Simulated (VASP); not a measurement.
Band-structure run, with input and output: RhTe₂ (part 1 of 2)

RhTe₂ (3 atoms in the cell), computed with Kohn-Sham DFT of a periodic cell, PW91, VASP PAW PBE potentials, recommended, no spin polarisation (VASP 6.6.1).

The structure derives from an entry of the Crystallography Open Database. It belongs to a series of runs on one base structure; here: xc = PW91.

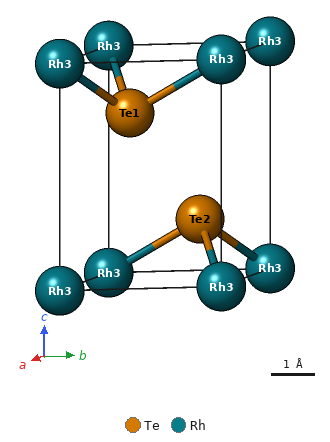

*The structure (ball-and-stick view of the cell of the calculation, seen slightly off an axis; atoms are numbered from 1 in the order of the input).*

Near neighbours in the crystal (not all of them lie inside the picture): Te has 3 Rh at 2.64 Å; Rh has 6 Te at 2.64 Å.

### INCAR
```
PREC     = Accurate       # precision mode
ENCUT    = 520            # plane-wave cutoff, eV
EDIFF    = 1E-6           # SCF threshold, eV
ISMEAR   = -1             # smearing method
SIGMA    = 0.05           # smearing width, eV
LREAL    = F              # projectors in reciprocal space
LASPH    = T              # aspherical terms in the spheres
NELM     = 100            # most SCF steps
ALGO     = Fast           # electronic algorithm
ISIF     = 2              # what is computed and relaxed
LWAVE    = F              # write WAVECAR
LCHARG   = F              # write CHGCAR
LMAXMIX  = 4              # l up to which the mixer works
GGA      = 91             # functional
NBANDS   = 20             # bands
```

### KPOINTS
```
Automatic mesh
0
Gamma
  8 8 5
```

### KPOINTS_OPT
```
path GMKGALHA,LM,KH
15
line-mode
reciprocal
 0.0000000000  0.0000000000  0.0000000000  G
 0.5000000000  0.0000000000  0.0000000000  M

 0.5000000000  0.0000000000  0.0000000000  M
 0.3333333333  0.3333333333  0.0000000000  K

 0.3333333333  0.3333333333  0.0000000000  K
 0.0000000000  0.0000000000  0.0000000000  G

 0.0000000000  0.0000000000  0.0000000000  G
 0.0000000000  0.0000000000  0.5000000000  A

 0.0000000000  0.0000000000  0.5000000000  A
 0.5000000000  0.0000000000  0.5000000000  L

 0.5000000000  0.0000000000  0.5000000000  L
 0.3333333333  0.3333333333  0.5000000000  H

 0.3333333333  0.3333333333  0.5000000000  H
 0.0000000000  0.0000000000  0.5000000000  A

 0.5000000000  0.0000000000  0.5000000000  L
 0.5000000000  0.0000000000  0.0000000000  M

 0.3333333333  0.3333333333  0.0000000000  K
 0.3333333333  0.3333333333  0.5000000000  H
```

### POSCAR
```
Te2Rh
1.0
    3.9200000000      0.0000000000      0.0000000000
   -1.9600000000      3.3948195828      0.0000000000
    0.0000000000      0.0000000000      5.4100000000
Te Rh
2 1
Direct
    0.6666666667      0.3333333333      0.7500000000
    0.3333333333      0.6666666667      0.2500000000
    0.0000000000      0.0000000000      0.0000000000
```

Hardware: 1 thread of Intel Xeon @ 2.50GHz (Skylake/Cascade Lake), 192 GiB of memory available, shared host.

Command:
```bash
cat potpaw_PBE.64/Te/POTCAR potpaw_PBE.64/Rh_pv/POTCAR > POTCAR
mpirun -np 1 vasp_std > vasp.out
```

### OSZICAR
```
N       E                     dE             d eps       ncg     rms          rms(c)
DAV:   1     0.154228734396E+03    0.15423E+03   -0.13901E+04  1904   0.118E+03
DAV:   2    -0.849748409404E+01   -0.16273E+03   -0.15797E+03  1816   0.278E+02
DAV:   3    -0.148909626559E+02   -0.63935E+01   -0.63300E+01  1932   0.527E+01
DAV:   4    -0.149851834940E+02   -0.94221E-01   -0.94176E-01  1876   0.658E+00
DAV:   5    -0.149875593509E+02   -0.23759E-02   -0.23758E-02  1832   0.101E+00    0.115E+01
RMM:   6    -0.148155573064E+02    0.17200E+00   -0.32370E-01  1628   0.447E+00    0.624E+00
RMM:   7    -0.148127505932E+02    0.28067E-02   -0.20704E-01  1798   0.207E+00    0.238E+00
RMM:   8    -0.147586426963E+02    0.54108E-01   -0.14170E-01  1644   0.292E+00    0.436E-01
RMM:   9    -0.147578297796E+02    0.81292E-03   -0.10823E-02  1754   0.732E-01    0.143E-01
RMM:  10    -0.147579819742E+02   -0.15219E-03   -0.12669E-03  1910   0.261E-01    0.916E-02
RMM:  11    -0.147580166279E+02   -0.34654E-04   -0.19192E-04  1938   0.103E-01    0.245E-02
RMM:  12    -0.147580175375E+02   -0.90960E-06   -0.65619E-05  1904   0.549E-02    0.133E-02
RMM:  13    -0.147580182647E+02   -0.72721E-06   -0.10046E-05  1903   0.233E-02    0.134E-02
RMM:  14    -0.147580186557E+02   -0.39099E-06   -0.17558E-06  1251   0.893E-03
   1 F= -.14758019E+02 E0= -.14752455E+02  d E =-.111283E-01
       N       E                     dE             ncg
DAV:   1     0.332031941810E+03   -0.25681E+05     1920
DAV:   2    -0.593942781352E+04   -0.62715E+04     1828
DAV:   3    -0.617705299301E+04   -0.23763E+03     1860
DAV:   4    -0.618093746906E+04   -0.38845E+01     1868
DAV:   5    -0.618103391249E+04   -0.96443E-01     1796
DAV:   6    -0.618103815289E+04   -0.42404E-02     1976
DAV:   7    -0.618103832817E+04   -0.17528E-03     1684
DAV:   8    -0.618103833688E+04   -0.87020E-05     1480
DAV:   9    -0.618103833728E+04   -0.40378E-06     1032
       N       E                     dE             ncg
DAV:   1     0.985340487157E+03   -0.15161E+05     1896
DAV:   2    -0.570747229008E+04   -0.66928E+04     1888
DAV:   3    -0.597361065541E+04   -0.26614E+03     2000
DAV:   4    -0.597862117176E+04   -0.50105E+01     1876
DAV:   5    -0.597872062435E+04   -0.99453E-01     1824
DAV:   6    -0.597872472950E+04   -0.41052E-02     2024
DAV:   7    -0.597872485577E+04   -0.12627E-03     1784
DAV:   8    -0.597872486201E+04   -0.62425E-05     1420
DAV:   9    -0.597872486229E+04   -0.27665E-06      992
       N       E                     dE             ncg
DAV:   1     0.354652437774E+03   -0.30724E+05     1920
DAV:   2    -0.596209441919E+04   -0.63167E+04     1804
DAV:   3    -0.621315607300E+04   -0.25106E+03     1908
DAV:   4    -0.621710386998E+04   -0.39478E+01     1832
DAV:   5    -0.621720779049E+04   -0.10392E+00     1816
DAV:   6    -0.621721237314E+04   -0.45826E-02     1904
DAV:   7    -0.621721257704E+04   -0.20390E-03     1780
DAV:   8    -0.621721258726E+04   -0.10219E-04     1688
DAV:   9    -0.621721258769E+04   -0.43307E-06     1060
       N       E                     dE             ncg
DAV:   1     0.180972500236E+05   -0.13944E+05      720
DAV:   2     0.158762419196E+05   -0.22210E+04      668
DAV:   3     0.157912495388E+05   -0.84992E+02      728
DAV:   4     0.157899729441E+05   -0.12766E+01      692
DAV:   5     0.157899386358E+05   -0.34308E-01      680
DAV:   6     0.157899371442E+05   -0.14916E-02      728
DAV:   7     0.157899370787E+05   -0.65464E-04      644
DAV:   8     0.157899370754E+05   -0.33061E-05      596
DAV:   9     0.157899370752E+05   -0.15694E-06      396
```

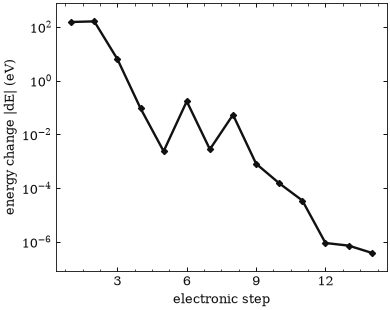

*Convergence of the self-consistent field: energy change |dE| against the electronic step.*

It takes 14 electronic steps. The density is held fixed in the first few steps, and dE rises again when its update begins.

### Parts of OUTCAR
```
PREC = Accurate
   ENCUT = 520
   EDIFF = 1E-6
   ISMEAR = -1
   LREAL = F
   LASPH = T
   NELM = 100
   ISIF = 2
   GGA = 91

 ion  position               nearest neighbor table
   1  0.667  0.333  0.750-   3 2.64   3 2.64   3 2.64   2 3.53   2 3.53   2 3.53   2 3.53   2 3.53
                             2 3.53
   2  0.333  0.667  0.250-   3 2.64   3 2.64   3 2.64   1 3.53   1 3.53   1 3.53   1 3.53   1 3.53
                             1 3.53
   3  0.000  0.000  0.000-   1 2.64   2 2.64   2 2.64   1 2.64   1 2.64   2 2.64

  LATTYP: Found a hexagonal cell.
 ALAT       =     3.9200000000
 C/A-ratio  =     1.3801020408

  Lattice vectors:

 A1 = (   3.9200000000,   0.0000000000,   0.0000000000)
 A2 = (  -1.9600000000,   3.3948195828,   0.0000000000)
 A3 = (   0.0000000000,   0.0000000000,   5.4100000000)

Analysis of symmetry for initial positions (statically):
=====================================================================
 Subroutine PRICEL returns:
 Original cell was already a primitive cell.

 Routine SETGRP: Setting up the symmetry group for a
 hexagonal supercell.

 Subroutine GETGRP returns: Found 12 space group operations
 (whereof 12 operations were pure point group operations)
 out of a pool of 24 trial point group operations.

The static configuration has the point symmetry D_3d.

Analysis of symmetry for dynamics (positions and initial velocities):
=====================================================================
 Subroutine PRICEL returns:
 Original cell was already a primitive cell.

 Routine SETGRP: Setting up the symmetry group for a
 hexagonal supercell.

 Subroutine GETGRP returns: Found 12 space group operations
 (whereof 12 operations were pure point group operations)
 out of a pool of 24 trial point group operations.

The dynamic configuration has the point symmetry D_3d.

 Subroutine INISYM returns: Found 12 space group operations
 (whereof 12 operations are pure point group operations),
 and found     1 'primitive' translations

----------------------------------------------------------------------------------------

                                     Primitive cell

  volume of cell :      71.9946

  direct lattice vectors                    reciprocal lattice vectors
     3.920000000  0.000000000  0.000000000     0.255102041  0.147283232  0.000000000
    -1.960000000  3.394819583  0.000000000     0.000000000  0.294566464  0.000000000
     0.000000000  0.000000000  5.410000000     0.000000000  0.000000000  0.184842884

  length of vectors
     3.920000000  3.920000000  5.410000000     0.294566464  0.294566464  0.184842884

  position of ions in fractional coordinates (direct lattice)
     0.666666667  0.333333333  0.750000000
     0.333333333  0.666666667  0.250000000
     0.000000000  0.000000000  0.000000000

  ion indices of the primitive-cell ions
   primitive index   ion index
                 1           1
                 2           2
                 3           3

----------------------------------------------------------------------------------------

 KPOINTS: Automatic mesh

Automatic generation of k-mesh.
 Grid dimensions read from file:
 generate k-points for:    8    8    5

 Generating k-lattice:

  Cartesian coordinates                     Fractional coordinates (reciprocal lattice)
     0.031887755  0.018410404  0.000000000     0.125000000  0.000000000  0.000000000
     0.000000000  0.036820808  0.000000000     0.000000000  0.125000000  0.000000000
     0.000000000  0.000000000  0.036968577     0.000000000  0.000000000  0.200000000

  Length of vectors
     0.036820808  0.036820808  0.036968577

  Shift w.r.t. Gamma in fractional coordinates (k-lattice)
     0.000000000  0.000000000  0.000000000

 Subroutine IBZKPT returns following result:
 ===========================================

 Found     40 irreducible k-points:

 Following reciprocal coordinates:
            Coordinates               Weight
  0.000000  0.000000  0.000000      1.000000
  0.125000 -0.000000  0.000000      6.000000
  0.250000 -0.000000  0.000000      6.000000
  0.375000 -0.000000  0.000000      6.000000
  0.500000 -0.000000  0.000000      3.000000
  0.125000  0.125000  0.000000      6.000000
  0.250000  0.125000  0.000000     12.000000
  0.375000  0.125000  0.000000     12.000000
  0.250000  0.250000  0.000000      6.000000
  0.375000  0.250000  0.000000      6.000000
  0.000000  0.000000  0.200000      2.000000
  0.125000 -0.000000  0.200000      6.000000
  0.000000  0.125000  0.200000      6.000000
  0.250000 -0.000000  0.200000      6.000000
  0.000000  0.250000  0.200000      6.000000
  0.375000 -0.000000  0.200000      6.000000
  0.000000  0.375000  0.200000      6.000000
  0.500000 -0.000000  0.200000      6.000000
  0.125000  0.125000  0.200000     12.000000
  0.250000  0.125000  0.200000     12.000000
 -0.125000  0.375000  0.200000     12.000000
  0.375000  0.125000  0.200000     12.000000
 -0.125000  0.500000  0.200000     12.000000
  0.250000  0.250000  0.200000     12.000000
 [... further k-points ...]
```

Timing: the PW91 band structure behind this (3 atoms in its input) needed 3.8 min on one MPI rank of Intel Xeon Platinum 8175M (Skylake/Cascade Lake). The machine was shared with other jobs, which can slow a run.
